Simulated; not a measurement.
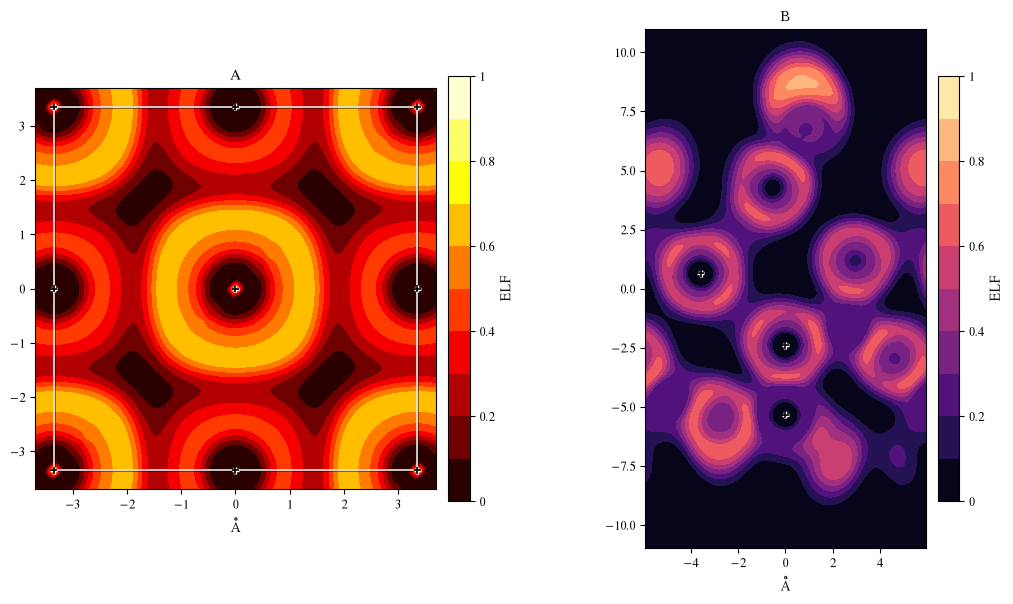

The ELF of 2 systems, each on a plane through atoms (crosses mark nuclei in the plane).

The calculation used DFT PBE, scalar-relativistic, plane waves, PAW.

System 1: InSb (slab), the (110) plane of the calculation cell, a cut from vacuum to vacuum. 

System 2: TePb, the (010) plane of the conventional cell. Space group Fm-3m; changed on purpose from its base cell (volume × 1.06); computed pressure about −2 GPa in this cell.

```
CELL_PARAMETERS angstrom
6.70100 0.00000 0.00000
0.00000 6.70100 0.00000
0.00000 0.00000 6.70100
ATOMIC_POSITIONS crystal
Te 0.50000 0.00000 0.00000
Te 0.00000 0.50000 0.00000
Te 0.00000 0.00000 0.50000
Te 0.50000 0.50000 0.50000
Pb 0.00000 0.00000 0.00000
Pb 0.50000 0.50000 0.00000
Pb 0.50000 0.00000 0.50000
Pb 0.00000 0.50000 0.50000
```

Match each panel to its system.

Panel A is system 2, TePb: the plane holds Te and Pb. Te–Pb (3.35 Å): the ELF peaks at about 0.70 in the valence shell of Te, 1.3 Å from its nucleus, and drops to about 0.25 between the two atoms. Panel B is system 1, InSb: the plane holds In and Sb.

Wall time of the runs: PBE single point (2 atoms), 7.7 s on one thread; PBE relaxation (16 atoms), 61 min on 2 threads. They ran on Intel Xeon at 2.5 GHz (Skylake/Cascade Lake). The times give a sense of scale, and aren't a controlled comparison. The hosts were shared, so the times are rough. The program was a development build.
